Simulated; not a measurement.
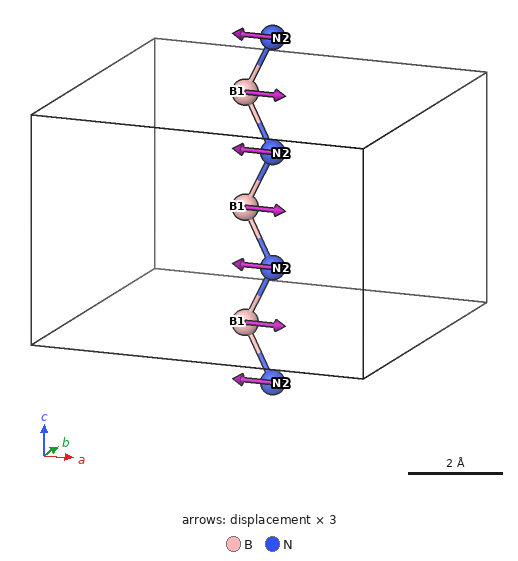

A relaxation of a wire of composition BN. The starting structure is drawn; purple arrows show the displacements (the part carried along by the change of the cell is left out), 3 times their true length.

A ball-and-stick model of the 2 repeat of the cell, with the vacuum cut short, seen slightly off an axis.

Case: zigzag chain of atoms.

All numbers below come from DFT r2SCAN, scalar-relativistic, plane waves, PAW. Settings: plane-wave cutoff 500 eV; k-point mesh 1 × 1 × 25; occupations gaussian; smearing width 0.05 eV; collinear spin; cell relaxed at fixed a, b, alpha, beta, gamma; force threshold 0.01 eV/Å; at most 45 steps.

### What did the optimiser do to the structure, and how much energy did it gain?

The largest moves relative to the structure's centre, 0.32 Å, are those of B1 and N2. By element the largest moves are B 0.32 Å, N 0.32 Å. Along the periodic axis the drawn cell goes c 5.064 → 5.214 Å (+3.0 %). Among the contacts that change: B1–N2 1.415 → 1.303 Å. Among the angles between lasting bonds that change: N2–B1–N2 126.9° → 180.0°, B1–N2–B1 126.9° → 180.0°. After 5 accepted moves (6 points after the start) the energy has fallen by 1.495 eV per cell of the calculation. Largest force component: 6.1 eV/Å at the start, under 0.0001 eV/Å at the end. At 1 point the geometry stayed and the basis and grid were re-selected for the new cell (energy shift of 0.2 meV per cell of the calculation at most each time). The program noted that the starting moments weren't kept. Cost: 7.7 min on 2 threads of Intel(R) Xeon(R) Processor @ 2.50GHz (Skylake/Cascade Lake), with other jobs on the host, peak memory 0.91 GiB.
